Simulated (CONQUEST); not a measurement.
Run report: MoS₂, single-point calculation

The run: single-point calculation of MoS₂ (P-6m2, 6 atoms in the cell). Method and program: Kohn-Sham DFT of a periodic cell, PBEsol, PseudoDojo NC PBEsol, no spin polarisation (CONQUEST 1.3).

The structure derives from a Materials Project entry.

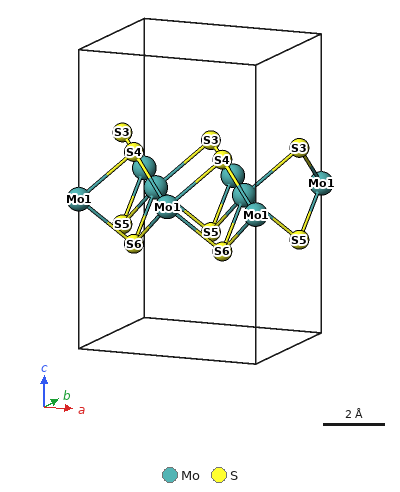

*The structure as given in the input (ball-and-stick view of the 2 × 1 repeat of the cell, with the vacuum cut short, seen slightly off an axis; atoms are numbered from 1 in the order of the input). An atom can appear more than once, as a periodic image.*

The input
```
IO.Title MoS2
IO.Coordinates coords.dat
IO.FractionalAtomicCoords T
IO.Iprint 2
IO.Iprint_init 1
General.NumberOfSpecies 2
General.PseudopotentialType hamann
AtomMove.TypeOfRun static
AtomMove.FullStress T
Grid.GridCutoff 120
DM.SolutionMethod diagon
Diag.MPMesh T
Diag.GammaCentred T
Diag.MPMeshX 8
Diag.MPMeshY 5
Diag.MPMeshZ 2
Diag.kT 0.00183747
minE.SCTolerance 1e-6
SC.MaxIters 100
IO.AtomChargeOutput T
SC.KerkerPreCondition T
SC.KerkerFactor 0.3
SC.LinearMixingFactor 0.3
IO.DumpChargeDensity T
IO.DumpESPot T
%block ChemicalSpeciesLabel
1 95.940 Mo
2 32.070 S
%endblock
```

Machine: 1 thread of Intel Xeon (Granite Rapids), 32 GiB of memory available, shared host.

Launched with:
```bash
OMP_NUM_THREADS=1 Conquest
```

What the program printed
```
Simulation cell dimensions:     6.0171 a0 x    10.4220 a0 x    32.7576 a0

      Atomic coordinates (a0)
         Atom         X         Y         Z  Species
            1    0.0000    0.0000    0.0000        1
            2    3.0086    5.2110    0.0000        1
            3    0.0000    6.9480    2.9316        2
            4    3.0086    1.7370    2.9316        2
            5    0.0000    6.9480   29.8261        2
            6    3.0086    1.7370   29.8261        2

         Monkhorst-Pack mesh:   8 x   5 x   2 gamma-centred
        This calculation includes non-local pseudopotentials,
         with a maximum core radius of      7.91802317

    Job title: MoS2
    Job to be run: static calculation

    Ground state search:
      Support functions represented with PAO basis
      1:1 PAO to SF mapping
      Non-spin-polarised electrons
      Solving for the K matrix using diagonalisation
      Using Fermi-Dirac smearing

    Integration grid size:     32 x   60 x  180

    Integration grid spacing:  0.188 a0 x 0.174 a0 x 0.182 a0

    Number of species:  2
    --------------------------------------------------------
    |   #  mass (au)  Charge (e)  SF Rad (a0)  NSF  Label  |
    --------------------------------------------------------
    |   1     95.940      14.000        8.274   19  Mo     |
    |   2     32.070       6.000        6.393   13  S      |
    --------------------------------------------------------
          SCF tolerance:                 0.00000100
          SCF iterations:               100

    LibXC version:  6. 2. 2
    Using the GGA functional Perdew, Burke & Ernzerhof SOL
    Using the GGA functional Perdew, Burke & Ernzerhof SOL

           radial cut-off to be used is taken to be max PAO cut-off radius for this species:    7.918023

           greatest ang. mom. for making density from PAOs:  2

           radial cut-off to be used is taken to be max PAO cut-off radius for this species:    6.083497

           greatest ang. mom. for making density from PAOs:  2
    Minimum blocs/proc is     5400. Maximum blocs/proc is     5400
    set_atom_dens: In set_atomic_density, electrons :      52.000000000000
 matrix_size & matrix_size_padH =           90          90

    Screened ion int: energy:    -144.616607494258 Ha

    new_SC_potl: Starting.  Tolerance:  0.10000E-05

    PulayMixSC: Starting Pulay mixing, A_up =  0.300 A_dn =  0.300
    PulayMixSC: Spin non-polarised calculation.
    PulayMixSC: with Kerker preconditioning, q0 =  0.300
          Harris-Foulkes Energy            :      -184.884661780523629 Ha
          (TS=0 as O(N) or entropic contribution is negligible)
          DFT Total Energy                 :      -184.363077946809256 Ha
          Total number of electrons        :        51.999999999997520
    PulayMixSC: Pulay iteration     1 residual:              0.49753E-02
          Harris-Foulkes Energy            :      -184.819697411189793 Ha
          (TS=0 as O(N) or entropic contribution is negligible)
          DFT Total Energy                 :      -184.573275046331730 Ha
          Total number of electrons        :        52.000007957813658
    PulayMixSC: Pulay iteration     2 residual:              0.34946E-02
          Harris-Foulkes Energy            :      -184.764492114002195 Ha
          (TS=0 as O(N) or entropic contribution is negligible)
          DFT Total Energy                 :      -184.758031780119779 Ha
          Total number of electrons        :        52.000025759558497
    PulayMixSC: Pulay iteration     3 residual:              0.91551E-03
          Harris-Foulkes Energy            :      -184.771467211026021 Ha
          (TS=0 as O(N) or entropic contribution is negligible)
          DFT Total Energy                 :      -184.731226879795372 Ha
          Total number of electrons        :        52.000022701411687
    PulayMixSC: Pulay iteration     4 residual:              0.14105E-02
          Harris-Foulkes Energy            :      -184.763045217328425 Ha
          (TS=0 as O(N) or entropic contribution is negligible)
          DFT Total Energy                 :      -184.761068648644653 Ha
          Total number of electrons        :        52.000030000642028
    PulayMixSC: Pulay iteration     5 residual:              0.26636E-03
          Harris-Foulkes Energy            :      -184.762744057004141 Ha
          (TS=0 as O(N) or entropic contribution is negligible)
          DFT Total Energy                 :      -184.762669359272365 Ha
          Total number of electrons        :        52.000027661408744
    PulayMixSC: Pulay iteration     6 residual:              0.72696E-04
          Harris-Foulkes Energy            :      -184.762741474499563 Ha
          (TS=0 as O(N) or entropic contribution is negligible)
          DFT Total Energy                 :      -184.762711013518754 Ha
          Total number of electrons        :        52.000027747323401
    PulayMixSC: Pulay iteration     7 residual:              0.59778E-04
          Harris-Foulkes Energy            :      -184.762748696593405 Ha
          (TS=0 as O(N) or entropic contribution is negligible)
          DFT Total Energy                 :      -184.762774964953337 Ha
          Total number of electrons        :        52.000028343456954
    PulayMixSC: Pulay iteration     8 residual:              0.15850E-04
          Harris-Foulkes Energy            :      -184.762752696168434 Ha
          (TS=0 as O(N) or entropic contribution is negligible)
          DFT Total Energy                 :      -184.762774927598741 Ha
          Total number of electrons        :        52.000028269089135
    PulayMixSC: Pulay iteration     9 residual:              0.13611E-04
          Harris-Foulkes Energy            :      -184.762761999206049 Ha
          (TS=0 as O(N) or entropic contribution is negligible)
          DFT Total Energy                 :      -184.762774421628620 Ha
          Total number of electrons        :        52.000028069300647
    PulayMixSC: Pulay iteration    10 residual:              0.96078E-05
          Harris-Foulkes Energy            :      -184.762770486494276 Ha
          (TS=0 as O(N) or entropic contribution is negligible)
          DFT Total Energy                 :      -184.762774015727047 Ha
          Total number of electrons        :        52.000027933974202
    PulayMixSC: Pulay iteration    11 residual:              0.59810E-05
          Harris-Foulkes Energy            :      -184.762771979336748 Ha
          (TS=0 as O(N) or entropic contribution is negligible)
          DFT Total Energy                 :      -184.762774031360834 Ha
          Total number of electrons        :        52.000027960700116
    PulayMixSC: Pulay iteration    12 residual:              0.55080E-05
          Harris-Foulkes Energy            :      -184.762775866195284 Ha
          (TS=0 as O(N) or entropic contribution is negligible)
          DFT Total Energy                 :      -184.762773864998138 Ha
          Total number of electrons        :        52.000028071049307
    PulayMixSC: Pulay iteration    13 residual:              0.44732E-05
          Harris-Foulkes Energy            :      -184.762776638358616 Ha
          (TS=0 as O(N) or entropic contribution is negligible)
          DFT Total Energy                 :      -184.762773830758647 Ha
          Total number of electrons        :        52.000028070409059
    PulayMixSC: Pulay iteration    14 residual:              0.42722E-05
          Harris-Foulkes Energy            :      -184.762778356812078 Ha
          (TS=0 as O(N) or entropic contribution is negligible)
          DFT Total Energy                 :      -184.762774176346426 Ha
          Total number of electrons        :        52.000028053211096
    PulayMixSC: Pulay iteration    15 residual:              0.38295E-05
          Harris-Foulkes Energy            :      -184.762778624871828 Ha
          (TS=0 as O(N) or entropic contribution is negligible)
          DFT Total Energy                 :      -184.762774318105016 Ha
          Total number of electrons        :        52.000028053893921
    PulayMixSC: Pulay iteration    16 residual:              0.36952E-05
          Harris-Foulkes Energy            :      -184.762779350350542 Ha
          (TS=0 as O(N) or entropic contribution is negligible)
          DFT Total Energy                 :      -184.762774655388654 Ha
          Total number of electrons        :        52.000028052595454
    PulayMixSC: Pulay iteration    17 residual:              0.31861E-05
          Harris-Foulkes Energy            :      -184.762779275738325 Ha
          (TS=0 as O(N) or entropic contribution is negligible)
          DFT Total Energy                 :      -184.762774786439479 Ha
          Total number of electrons        :        52.000028025055322
    PulayMixSC: Pulay iteration    18 residual:              0.29656E-05
          Harris-Foulkes Energy            :      -184.762779062157790 Ha
          (TS=0 as O(N) or entropic contribution is negligible)
          DFT Total Energy                 :      -184.762774939754252 Ha
          Total number of electrons        :        52.000028008270647
    PulayMixSC: Pulay iteration    19 residual:              0.27771E-05
          Harris-Foulkes Energy            :      -184.762778548118547 Ha
          (TS=0 as O(N) or entropic contribution is negligible)
          DFT Total Energy                 :      -184.762775197768690 Ha
          Total number of electrons        :        52.000028024363537
    PulayMixSC: Pulay iteration    20 residual:              0.24312E-05
          Harris-Foulkes Energy            :      -184.762778380152781 Ha
          (TS=0 as O(N) or entropic contribution is negligible)
          DFT Total Energy                 :      -184.762775230418214 Ha
          Total number of electrons        :        52.000028027568781
    PulayMixSC: Pulay iteration    21 residual:              0.23029E-05
          Harris-Foulkes Energy            :      -184.762778031675452 Ha
          (TS=0 as O(N) or entropic contribution is negligible)
          DFT Total Energy                 :      -184.762775267402873 Ha
          Total number of electrons        :        52.000028018353241
    PulayMixSC: Pulay iteration    22 residual:              0.20764E-05
          Harris-Foulkes Energy            :      -184.762777944958088 Ha
          (TS=0 as O(N) or entropic contribution is negligible)
          DFT Total Energy                 :      -184.762775315163253 Ha
          Total number of electrons        :        52.000028017105940
    PulayMixSC: Pulay iteration    23 residual:              0.20036E-05
          Harris-Foulkes Energy            :      -184.762777967504633 Ha
          (TS=0 as O(N) or entropic contribution is negligible)
          DFT Total Energy                 :      -184.762775406783021 Ha
          Total number of electrons        :        52.000028033647560
    PulayMixSC: Pulay iteration    24 residual:              0.18547E-05
          Harris-Foulkes Energy            :      -184.762777964250404 Ha
          (TS=0 as O(N) or entropic contribution is negligible)
          DFT Total Energy                 :      -184.762775423759933 Ha
          Total number of electrons        :        52.000028034592425
    PulayMixSC: Pulay iteration    25 residual:              0.18020E-05
          Harris-Foulkes Energy            :      -184.762777825051955 Ha
          (TS=0 as O(N) or entropic contribution is negligible)
          DFT Total Energy                 :      -184.762775454135749 Ha
          Total number of electrons        :        52.000028019848308
    PulayMixSC: Pulay iteration    26 residual:              0.16840E-05
          Harris-Foulkes Energy            :      -184.762777743028465 Ha
          (TS=0 as O(N) or entropic contribution is negligible)
          DFT Total Energy                 :      -184.762775474150203 Ha
          Total number of electrons        :        52.000028018528781
    PulayMixSC: Pulay iteration    27 residual:              0.16506E-05
          Harris-Foulkes Energy            :      -184.762777601116909 Ha
          (TS=0 as O(N) or entropic contribution is negligible)
          DFT Total Energy                 :      -184.762775496040007 Ha
          Total number of electrons        :        52.000028022176302
    PulayMixSC: Pulay iteration    28 residual:              0.16078E-05
          Harris-Foulkes Energy            :      -184.762777472423465 Ha
          (TS=0 as O(N) or entropic contribution is negligible)
          DFT Total Energy                 :      -184.762775498374594 Ha
          Total number of electrons        :        52.000028022054948
    PulayMixSC: Pulay iteration    29 residual:              0.15685E-05
          Harris-Foulkes Energy            :      -184.762777343296250 Ha
          (TS=0 as O(N) or entropic contribution is negligible)
          DFT Total Energy                 :      -184.762775498613280 Ha
          Total number of electrons        :        52.000028011552921
    PulayMixSC: Pulay iteration    30 residual:              0.14997E-05
          Harris-Foulkes Energy            :      -184.762777285666488 Ha
          (TS=0 as O(N) or entropic contribution is negligible)
          DFT Total Energy                 :      -184.762775509035180 Ha
          Total number of electrons        :        52.000028010263769
    PulayMixSC: Pulay iteration    31 residual:              0.14527E-05
          Harris-Foulkes Energy            :      -184.762777184092357 Ha
          (TS=0 as O(N) or entropic contribution is negligible)
          DFT Total Energy                 :      -184.762775522656767 Ha
          Total number of electrons        :        52.000028017570330
    PulayMixSC: Pulay iteration    32 residual:              0.14054E-05
          Harris-Foulkes Energy            :      -184.762777015737356 Ha
          (TS=0 as O(N) or entropic contribution is negligible)
          DFT Total Energy                 :      -184.762775524586914 Ha
          Total number of electrons        :        52.000028018983798
    PulayMixSC: Pulay iteration    33 residual:              0.13446E-05
          Harris-Foulkes Energy            :      -184.762776934350825 Ha
          (TS=0 as O(N) or entropic contribution is negligible)
          DFT Total Energy                 :      -184.762775530074407 Ha
          Total number of electrons        :        52.000028016481465
    PulayMixSC: Pulay iteration    34 residual:              0.13147E-05
          Harris-Foulkes Energy            :      -184.762776790939228 Ha
          (TS=0 as O(N) or entropic contribution is negligible)
          DFT Total Energy                 :      -184.762775563181236 Ha
          Total number of electrons        :        52.000028016333609
    PulayMixSC: Pulay iteration    35 residual:              0.12407E-05
          Harris-Foulkes Energy            :      -184.762776708431517 Ha
          (TS=0 as O(N) or entropic contribution is negligible)
          DFT Total Energy                 :      -184.762775585562423 Ha
          Total number of electrons        :        52.000028023112918
    PulayMixSC: Pulay iteration    36 residual:              0.11859E-05
          Harris-Foulkes Energy            :      -184.762776601874009 Ha
          (TS=0 as O(N) or entropic contribution is negligible)
          DFT Total Energy                 :      -184.762775604116570 Ha
          Total number of electrons        :        52.000028022258562
    PulayMixSC: Pulay iteration    37 residual:              0.11261E-05
          Harris-Foulkes Energy            :      -184.762776530516192 Ha
          (TS=0 as O(N) or entropic contribution is negligible)
          DFT Total Energy                 :      -184.762775614483246 Ha
          Total number of electrons        :        52.000028015518510
    PulayMixSC: Pulay iteration    38 residual:              0.10877E-05
          Harris-Foulkes Energy            :      -184.762776364300635 Ha
          (TS=0 as O(N) or entropic contribution is negligible)
          DFT Total Energy                 :      -184.762775647391294 Ha
          Total number of electrons        :        52.000028011265400
    PulayMixSC: Pulay iteration    39 residual:              0.99605E-06
    PulayMixSC: Reached SCF tolerance of  0.99605E-06 after     39 iterations
      | Number of electrons      =        52.000028
      |* band energy as 2Tr[K.H] =       -42.385792885626088 Ha
      |  screened ion-ion energy =      -144.616607494258147 Ha
      |  Ha correction           =         1.872993449827427 Ha
      |  XC correction           =         0.366627100809846 Ha
      |* Harris-Foulkes energy   =      -184.762776364300635 Ha
      |* DFT total energy        =      -184.762775647391294 Ha
      |  estimated accuracy      =        -0.000000716909341 Ha

    force: Forces on atoms (Ha/a0)
    force:  Atom   X              Y              Z
    force:     1  -0.0000000000   0.0001097371   0.0000000000
    force:     2  -0.0000000000   0.0001097371   0.0000000000
    force:     3  -0.0000000001   0.0000375112   0.0043785392
    force:     4  -0.0000000001   0.0000375112   0.0043785392
    force:     5  -0.0000000001   0.0000375112  -0.0043785392
    force:     6  -0.0000000001   0.0000375112  -0.0043785392

    force: Maximum force :        0.00437854(Ha/a0) on atom         4 in z direction
    force: Force Residual:        0.00357575 Ha/a0
    force: Total stress:          0.69105780    -0.00000000     0.00000000 GPa
                            -0.00000000     0.71767715     0.00000000
                             0.00000000     0.00000000    -0.70959071
    force: Average pressure:     -0.23304808 GPa

    force: Finished force
    get_E_and_F: Change in energy during last step of electronic optimisation:  0.16622E-06

    BIBLIOGRAPHY: Please consider citing the following references in the conquest.bib file

    CONQUEST:         Bowler2002pt, Miyazaki2004, Nakata2020
    Basis:            Bowler2019
    DM:               Bowler:2006xr
    Pseudopotentials: Hamann2013, Bowler2019
    XC references from LibXC:
```

File coords.dat
```
    6.0171262413     0.0000000000     0.0000000000
    0.0000000000    10.4219683659     0.0000000000
    0.0000000000     0.0000000000    32.7576463855
6
  0.0000000000   0.0000000000   0.0000000000 1 T T T
  0.5000000000   0.5000000000   0.0000000000 1 T T T
  0.0000000000   0.6666666670   0.0894929800 2 T T T
  0.5000000000   0.1666666670   0.0894929800 2 T T T
  0.0000000000   0.6666666670   0.9105070200 2 T T T
  0.5000000000   0.1666666670   0.9105070200 2 T T T
```

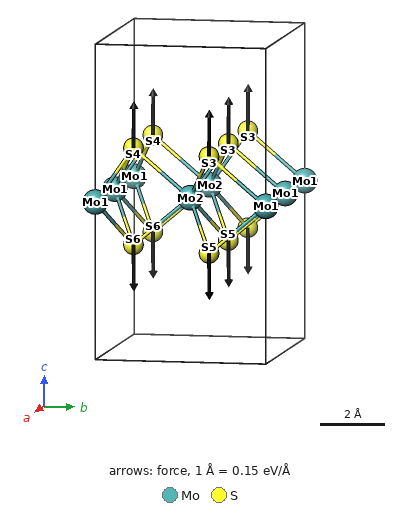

*Forces on the atoms as black arrows (ball-and-stick view of the 2 × 1 repeat of the cell, with the vacuum cut short, seen slightly off an axis; atoms are numbered from 1 in the order of the input); the smallest are left out.*

The largest act on all 4 S atoms (0.23 eV/Å). The geometry is not a stationary point of this energy.

Results in brief

| quantity | value |
| --- | --- |
| outcome | converged |
| space group (tolerance 0.01 Å) | P-6m2 (187) |
| electrons treated | 52 |
| free energy | −5027.6513 eV |
| gap on the k-point mesh | 1.61 eV |
| pressure | −0.23 GPa |
| largest force (length of the vector) | 0.225 eV/Å |
| wall time | 2.4 min |
| peak memory | 1 GiB |
